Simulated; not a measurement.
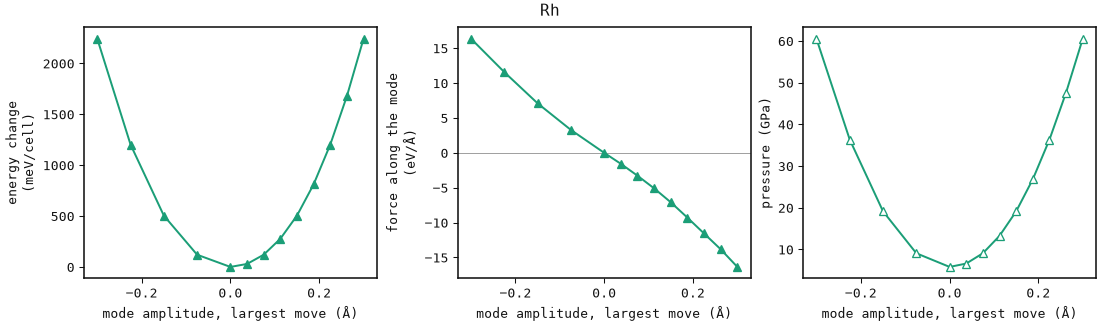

Caption: Energy change, force along the mode and pressure against mode amplitude for Rh, space group Fm-3m (No. 225).

The points at mode amplitude −0.225, −0.075, 0.15 and 0.3 follow from computed ones by symmetry.

The energy rises on both sides of the starting structure, which is therefore the lowest of these points. The energy change is 2242.0 meV/cell at mode amplitude −0.3000 Å and 2242.0 meV/cell at 0.3000 Å; the lowest computed point is at mode amplitude 0.0000 Å (0.0 meV/cell), and no other minimum shows. The force along the mode falls from 16.4 eV/Å at mode amplitude −0.3000 Å to −16.4 eV/Å at 0.3000 Å, and changes sign near 0.000 Å. The pressure goes from 60.5 GPa at mode amplitude −0.3000 Å to 60.5 GPa at 0.3000 Å, not monotonically, with a low of 5.8 GPa at 0.0000 Å. The harmonic force constant k (E = k x²/2 near the start) is 41.8 eV/Å².

Computed with an electronic-structure code: a normal mode of the cell frozen into a crystal at growing amplitude, by plane-wave density functional theory with PAW datasets, free energies less that of the undisturbed cell, pressure positive in compression; scalar-relativistic. Level: PBE, no spin polarisation.

- wave cutoff: 420 eV
- k mesh: 18×18×12
- occupations: Gaussian
- smearing width: 0.15 eV
- k shift: (0, 0, 0) (mesh steps)
- start: as given

Structure:
```yaml
crystal:
  lattice:
    - [0.00000, -1.90155, -1.90155]
    - [0.00000, 1.90155, -1.90155]
    - [3.80310, 0.00000, 0.00000]
  atoms:
    - { symbol: Rh, position: [0.50000, 0.50000, 0.50000] }
    - { symbol: Rh, position: [0.00000, 0.00000, 0.00000] }
```

Displacement pattern for amplitude 1 (x, y, z for each atom, in the order of the cell):
| atom | x | y | z |
| --- | --- | --- | --- |
| Rh1 | −1.00 | 0.00 | 0.00 |
| Rh2 | 1.00 | 0.00 | 0.00 |

Keep in mind: reference crystal is not relaxed.

Cost: 9 of the runs behind this (PBE single point; inputs of 2 atoms) took 4.1 to 6.6 s of wall time each (median 5 s), on 2 threads of Intel Xeon Platinum 8488C (Sapphire Rapids). Launch command: `dft run input.yaml --threads 2 --pin off --max-ram 5120MiB --backend cpu --events-out ev --progress --plain --runs-dir out`. The hosts were shared, and the program was a development build.
